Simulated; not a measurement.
System: Na₃N, space group Pm-3m (No. 221).

The given structure:
```xyz
4
Lattice="4.7250 0.0000 0.0000 0.0000 4.7250 0.0000 0.0000 0.0000 4.7250" Properties=species:S:1:pos:R:3 pbc="T T T"
Na    2.3625    0.0000    0.0000
Na    0.0000    2.3625    0.0000
Na    0.0000    0.0000    2.3625
N     0.0000    0.0000    0.0000
```

Method: volume and cell lengths of one structure relaxed by several density functionals; plane waves with PAW datasets, Γ-centred k mesh. All runs: no spin polarisation.

```tsv
setting	value
occupations	Gaussian
smearing width	0.1 eV
```

The space group named is that of the starting cell.

What does the calculation give for the volume by functional? The cases: PBE+D3(BJ); PBE; LDA.

LDA gives 24.54 Å³/atom, PBE+D3(BJ) 25.59 Å³/atom and PBE 26.67 Å³/atom.

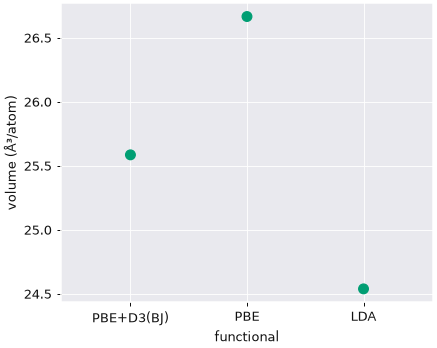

Timing: 3 of the runs behind this (inputs of 4 atoms) needed 23 to 38 s of wall time each, on one thread of Arm Neoverse V1. The hosts were shared, and the program was a development build.
